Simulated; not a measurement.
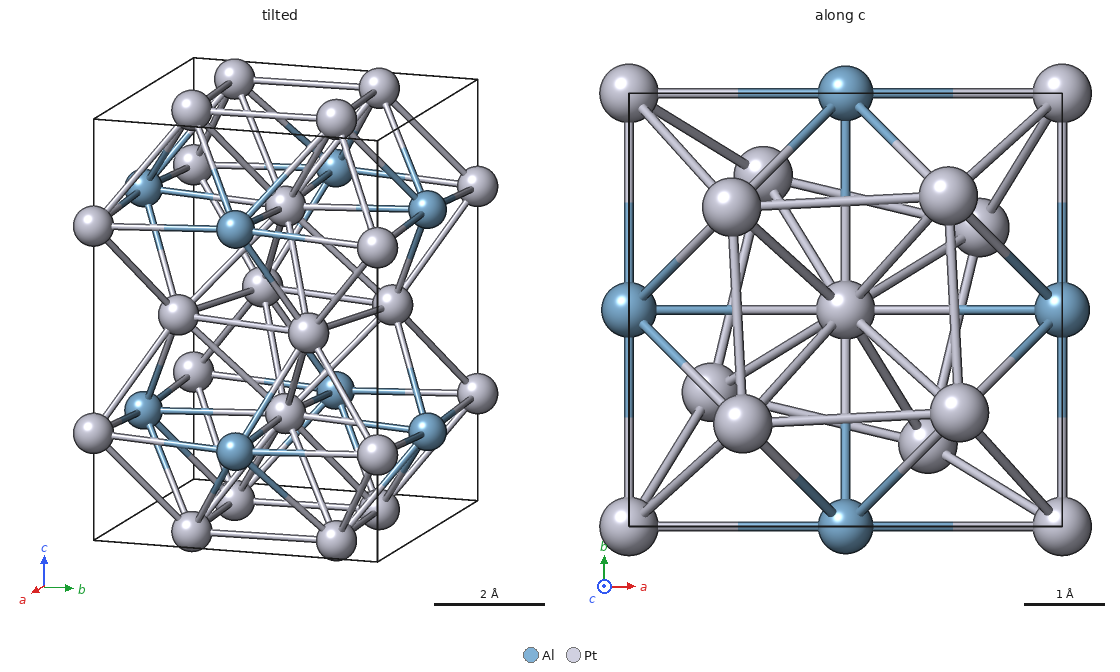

Structure drawing (ball-and-stick), viewed slightly off an axis and along the c axis. The lines enclose the conventional unit cell; boundary atoms appear with their images.

Counted as bonded: Al–Pt up to 2.93 Å, Pt–Pt up to 2.99 Å (cut-off distances).

Q: What is the chemical formula?

A: AlPt3. The cell holds 4 Al, 12 Pt, counting shared atoms by their share.

Q: Which of the Bravais lattices applies?

A: Primitive tetragonal.

Q: What space-group symmetry does the structure have?

A: P4/mbm (No. 127), with Al on 4f, Pt on 4g, Pt on 4e and Pt on 4h.

The structure comes from a structure listed in the Materials Project. Earlier steps of the study may have refined or changed the cell and positions. It went into a calculation with the program.

At this level of theory the cell isn't at rest (compressed, at 5 GPa), so its distances can differ from those at equilibrium, the more so the softer the solid.

Time and hardware: the PBE single point behind this (16 atoms in its input) took 5.2 s of wall time on one thread of AMD EPYC 9B45 (Zen 5), with a peak memory of 0.71 GiB. The host was shared, so the time is rough. The program was a development build.
